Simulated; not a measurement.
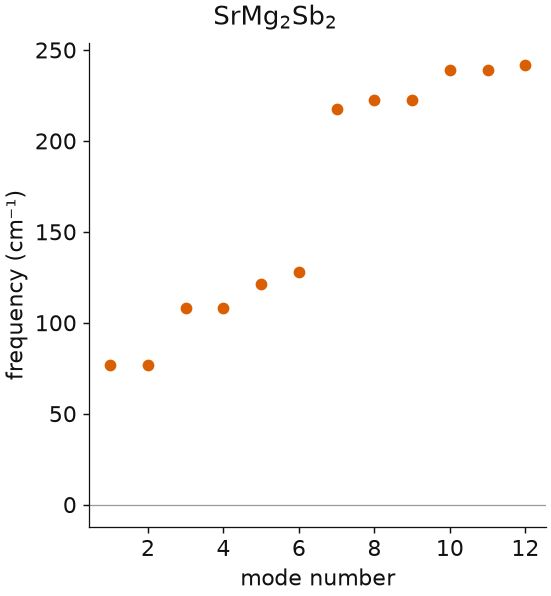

The figure shows the zone-centre optical phonon frequencies (the three acoustic modes are left out) for SrMg₂Sb₂, space group P-3m1 (No. 164).

The given structure:
```xyz
5
Lattice="4.6427 0.0000 0.0000 -2.3214 4.0207 0.0000 0.0000 0.0000 7.6503" Properties=species:S:1:pos:R:3 pbc="T T T"
Sr    0.0000    0.0000    0.0000
Mg    0.0000    2.6805    4.8104
Mg    2.3214    1.3402    2.8399
Sb    0.0000    2.6805    1.9392
Sb    2.3214    1.3402    5.7111
```

How it was computed, with an electronic-structure code: harmonic phonon frequencies at the zone centre with atoms at rest in the given cell, without the long-range term of polar modes, the three translations left out, imaginary frequencies are negative; plane waves with PAW datasets, Γ-centred k mesh. Level: LDA, no spin polarisation.

wave cutoff 420 eV; k mesh 9×9×4; occupations fixed; pressure 0 GPa; phonon method linear response.

Is the structure dynamically stable by these modes?

Answer. No frequency is imaginary, so the structure is stable to these displacements (zone-boundary modes weren't tested here).

What is the highest frequency?

Answer. The highest mode lies at 242.0 cm⁻¹ (without the field of polar modes).

List the optical modes with their degeneracies.

Answer. 76.8 (×2), 108.3 (×2), 121.3, 128.3, 217.4, 222.7 (×2), 238.9 (×2), 242.0 cm⁻¹.

Limits of the calculation: response not fully shown to be converged on the k mesh; odd k mesh can miss points on the zone edge.

Cost: the LDA phonon run behind this took 11 min on 2 threads (processor not recorded). The program was a development build.
